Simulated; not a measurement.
**What a change does: single-point calculation on Ti**

System: Ti (1 atom in the cell).
Method of run 1: DFT LDA, scalar-relativistic, plane waves, PAW, no spin polarisation.

The structure derives from an entry of the Crystallography Open Database. Text and figures count atoms from 1; the logs count them from 0 in places.

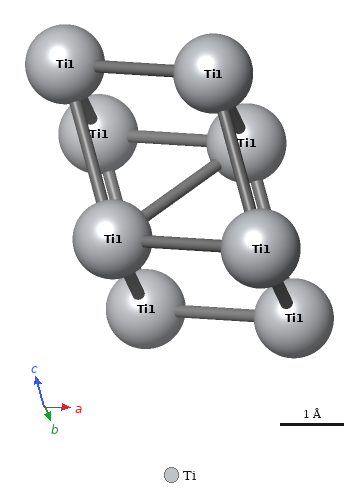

Fig. 1: The input geometry (ball-and-stick view of the cell of the calculation, seen at an oblique angle; atoms are numbered from 1 in the order of the input). An atom can appear more than once, as a periodic image. Near neighbours in the periodic cell (some may lie outside the picture): Ti has 8 Ti at 2.90 Å.

## The input, run 1
```yaml
crystal:
  lattice:
    - [-1.69023, 1.69023, 1.641]
    - [1.69023, -1.69023, 1.641]
    - [1.69023, 1.69023, -1.641]
  atoms:
    - { symbol: Ti, position: [0.0, 0.0, 0.0] }
basis:
  ecutwfc: 420
kpoints:
  mp_grid: { grid: [20, 20, 20] }
hamiltonian:
  xc: lda
scf:
  occupations: { method: gaussian, width: 0.15 }
output:
  forces: true
  stress: true
  eigenvalues: true
```

Command:
```bash
dft run input.yaml --threads 1 --pin off --max-ram 1228MiB --backend cpu --events-out ev --progress --plain --runs-dir out
```

Hardware: 1 thread of Intel Xeon (Granite Rapids), 144 GiB of memory available, shared host.

## Output, shortened to warnings, some set-up lines, iterations and results (run 1)
```
Basis set: ecut = 420 eV, 369 PW (Γ)
Symmetry: 16 space group operations
k-points: 641 of 8000
Initial density: superposition of atomic densities (neutral atoms: chi_scale 0, normalization atom), corrected by the library's trained network
[...]
SCF iter   1: F=—  HF=-2450.071407 eV  |F-HF|=—  |Δ(HF+E_count)|=         —  Δρ=5.39e-3  dr2=3.79e-3  ethr=1.77e-3  ⟨swp⟩=4.6  Hψ=34707  notcnv=0
SCF iter   2: F=—  HF=-2450.070775 eV  |F-HF|=—  |Δ(HF+E_count)|=   6.32e-4  Δρ=2.84e-3  dr2=7.09e-4  ethr=3.16e-5  ⟨swp⟩=1.0  Hψ=11538  notcnv=0
SCF iter   3: F=—  HF=-2450.070801 eV  |F-HF|=—  |Δ(HF+E_count)|=   2.54e-5  Δρ=1.16e-3  dr2=2.84e-4  ethr=5.91e-6  ⟨swp⟩=2.4  Hψ=10014  notcnv=0
SCF iter   4: F=—  HF=-2450.070717 eV  |F-HF|=—  |Δ(HF+E_count)|=   8.35e-5  Δρ=1.09e-4  dr2=6.18e-7  ethr=2.37e-6  ⟨swp⟩=2.5  Hψ=9480  notcnv=0
SCF iter   5: F=—  HF=-2450.070718 eV  |F-HF|=—  |Δ(HF+E_count)|=   3.93e-7  Δρ=1.76e-5  dr2=6.30e-8  ethr=5.15e-9  ⟨swp⟩=2.4  Hψ=10264  notcnv=0
SCF iter   6: F=-2450.070718 eV  HF=-2450.070718 eV  |F-HF|=3.18e-12  |Δ(HF+E_count)|=   1.90e-8  Δρ=5.91e-7  dr2=2.13e-11  ethr=5.25e-10  ⟨swp⟩=2.0  Hψ=20636  notcnv=0
SCF 1 converged in 6 iterations: F = -2450.070718 eV  dr2 = 2.13e-11
SCF converged after 6 iterations
Free energy (F): -2450.070718 eV
Harris-Foulkes:  -2450.070718 eV  (|F-HF|=3.18e-12)
Internal energy: -2450.041382 eV  (E = F + TS)
E sigma→0 (E₀):  -2450.056050 eV
Entropy (-TS):   -0.029335 eV (-29.335 meV/atom)
Fermi energy:    11.671228 eV
--- Per-component energies (eV) ---
  E_band       = -172.431482
  E_kinetic    = 270.425734
  E_local      = -859.413541  (includes V_loc(G=0)·N_el)
  E_nonlocal   = 12.296384
  E_hartree    = 348.031923
  E_xc         = -95.688458
  E_vxc        = -120.366674  (∫ρ·V_xc dr)
  E_paw        = -998.849384  (= ΣΔE_a)
  E_vpaw       = -171.437194  (= ΣTr[D̂ρ^β])
  E_aug_tail   = 0.000093  (compensation charges beyond the density's cutoff)
  E_ewald      = -1127.170082
  E_core_change = 0.325950  (= ΣΔE_core)
  E_smearing   = -0.029335  (= −TS)
  E_closure    = -0.000000  (closes the sum)
  Σ components = -2450.070718   (vs F -2450.070718, Δ=0.00e0)
--- Forces (eV/Å), atoms counted from 1 ---
  atom   1  Ti    -0.00000000     0.00000000     0.00000000
  max |Σ_I F_I| component: 3.70e-32 eV/Å
--- Stress (GPa, compression-positive) ---
      -14.772503       0.000000      -0.000000
        0.000000     -14.772503       0.000000
       -0.000000       0.000000     -15.608230
  P = ⅓ Tr σ = -15.0511 GPa (-150.511 kbar)
```

For run 2 the input was changed thus:
```diff
+  xc_grid: 1
-  mp_grid: { grid: [20, 20, 20] }
+  mp_grid: { grid: [20, 20, 20], shift: [0.5, 0.5, 0.5] }
```

What does this change do to the results?

The free energy of run 2 is 0.10 meV per atom lower, the joint effect of these numerical settings. The number of SCF iterations is the same. The irreducible k-points go from 641 to 635.

## Output, shortened to warnings, some set-up lines, iterations and results (run 2)
```
Basis set: ecut = 420 eV, 369 PW (Γ)
Symmetry: 16 space group operations
k-points: 635 of 8000
Initial density: superposition of atomic densities (neutral atoms: chi_scale 0, normalization atom), corrected by the library's trained network
[...]
SCF iter   1: F=—  HF=-2450.071515 eV  |F-HF|=—  |Δ(HF+E_count)|=         —  Δρ=5.40e-3  dr2=3.79e-3  ethr=1.77e-3  ⟨swp⟩=4.7  Hψ=34458  notcnv=0
SCF iter   2: F=—  HF=-2450.070875 eV  |F-HF|=—  |Δ(HF+E_count)|=   6.40e-4  Δρ=2.85e-3  dr2=7.11e-4  ethr=3.16e-5  ⟨swp⟩=1.0  Hψ=11430  notcnv=0
SCF iter   3: F=—  HF=-2450.070900 eV  |F-HF|=—  |Δ(HF+E_count)|=   2.47e-5  Δρ=1.16e-3  dr2=2.84e-4  ethr=5.93e-6  ⟨swp⟩=2.3  Hψ=9844  notcnv=0
SCF iter   4: F=—  HF=-2450.070817 eV  |F-HF|=—  |Δ(HF+E_count)|=   8.35e-5  Δρ=1.09e-4  dr2=6.22e-7  ethr=2.37e-6  ⟨swp⟩=2.5  Hψ=9414  notcnv=0
SCF iter   5: F=—  HF=-2450.070817 eV  |F-HF|=—  |Δ(HF+E_count)|=   5.93e-8  Δρ=1.70e-5  dr2=5.79e-8  ethr=5.19e-9  ⟨swp⟩=2.4  Hψ=10225  notcnv=0
SCF iter   6: F=-2450.070817 eV  HF=-2450.070817 eV  |F-HF|=3.64e-12  |Δ(HF+E_count)|=   1.74e-8  Δρ=7.46e-7  dr2=2.36e-11  ethr=4.83e-10  ⟨swp⟩=2.0  Hψ=20510  notcnv=0
SCF 1 converged in 6 iterations: F = -2450.070817 eV  dr2 = 2.36e-11
SCF converged after 6 iterations
Free energy (F): -2450.070817 eV
Harris-Foulkes:  -2450.070817 eV  (|F-HF|=3.64e-12)
Internal energy: -2450.041794 eV  (E = F + TS)
E sigma→0 (E₀):  -2450.056305 eV
Entropy (-TS):   -0.029023 eV (-29.023 meV/atom)
Fermi energy:    11.671448 eV
--- Per-component energies (eV) ---
  E_band       = -172.430274
  E_kinetic    = 270.426095
  E_local      = -859.416298  (includes V_loc(G=0)·N_el)
  E_nonlocal   = 12.296803
  E_hartree    = 348.033855
  E_xc         = -95.688570
  E_vxc        = -120.366821  (∫ρ·V_xc dr)
  E_paw        = -998.849639  (= ΣΔE_a)
  E_vpaw       = -171.437750  (= ΣTr[D̂ρ^β])
  E_aug_tail   = 0.000093  (compensation charges beyond the density's cutoff)
  E_ewald      = -1127.170082
  E_core_change = 0.325950  (= ΣΔE_core)
  E_smearing   = -0.029023  (= −TS)
  E_closure    = 0.000000  (closes the sum)
  Σ components = -2450.070817   (vs F -2450.070817, Δ=0.00e0)
--- Forces (eV/Å), atoms counted from 1 ---
  atom   1  Ti    -0.00000000    -0.00000000     0.00000000
  max |Σ_I F_I| component: 3.08e-32 eV/Å
--- Stress (GPa, compression-positive) ---
      -14.783632       0.000000      -0.000000
        0.000000     -14.783632       0.000000
        0.000000       0.000000     -15.605513
  P = ⅓ Tr σ = -15.0576 GPa (-150.576 kbar)
```

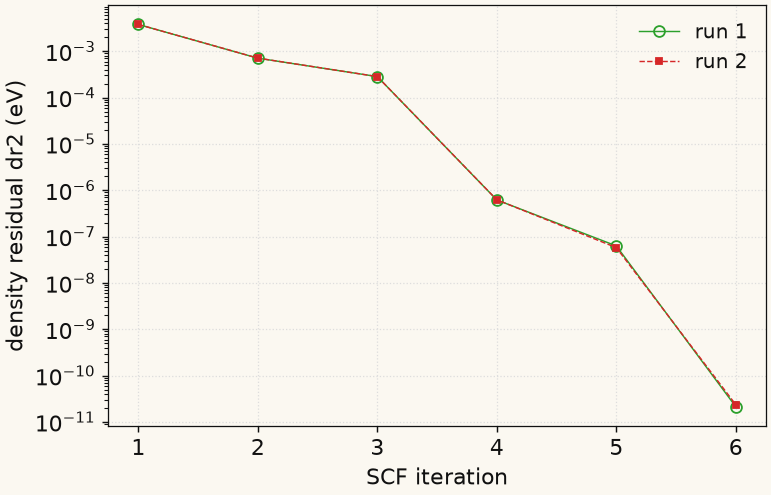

Fig. 2: Convergence of the two runs: density residual dr2 against the SCF iteration. Run 1 takes 6 iterations in all, and run 2 takes 6.

## The two runs side by side

```csv
quantity,run 1,run 2
outcome,converged,converged
free energy per atom (eV),−2450.0707,−2450.0708
"energy per atom, smearing taken to zero (eV)",−2450.0560,−2450.0563
gap on the mesh (eV),0.00,0.00
pressure (GPa),−15.05,−15.06
largest force (eV/Å),0.000,0.000
SCF iterations,6,6
irreducible k-points,641,635
plane waves at Γ,369,369
wall time (shared host),3.2 s,3.5 s
```

For both runs: The cell is under a tension of 15.1 GPa at this level, so it is not at its volume of zero pressure.
